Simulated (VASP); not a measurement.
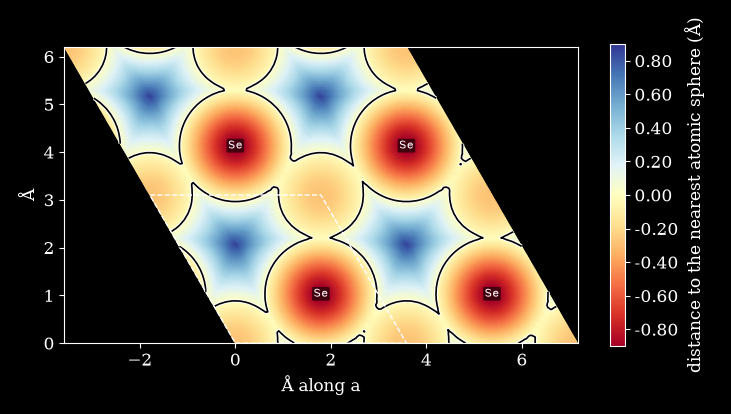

Map of the distance to the nearest atomic sphere in VSe in space group P6_3/mmc, computed on the section z = 0.708 (parallel to a and b; the dashed line is one cell). The black line marks the spheres' surfaces; positive values are empty space; unlabelled circles belong to atoms above or below the section.

Hard-sphere model; covalent radii (Cordero): Se 1.20 Å, V 1.53 Å.

Origin of the cell: an entry of the Crystallography Open Database, as set up for an electronic-structure calculation.

```
Se V
1.0
     3.58200    0.00000    0.00000
    -1.79100    3.10210    0.00000
     0.00000    0.00000    5.99200
Se V
2 2
Direct
  0.66667 0.33333 0.75000
  0.33333 0.66667 0.25000
  0.00000 0.00000 0.50000
  0.00000 0.00000 0.00000
```

> Where is the largest hole in this section, and how large is it?

At 0.333, 0.667, 0.708 (fractional), where the distance reaches 0.88 Å; it is enclosed by 3 Se + 3 V (then 3 V) in a distorted octahedral arrangement. It is the largest hole of the crystal.

> How much of the crystal lies outside the spheres?

About 34 % of the cell's volume, and 38 % of this section's area.

> What can pass through?

The largest sphere that fits anywhere has a diameter of 1.77 Å; the largest that can travel through the crystal, about 0.6 Å.

Timing: the PBE single point behind this (4 atoms in its input) took 2.2 min of wall time on one MPI rank of Intel Xeon Platinum 8488C (Sapphire Rapids). Command: `mpirun -np 1 vasp_std > vasp.out`. The host was shared with other jobs.
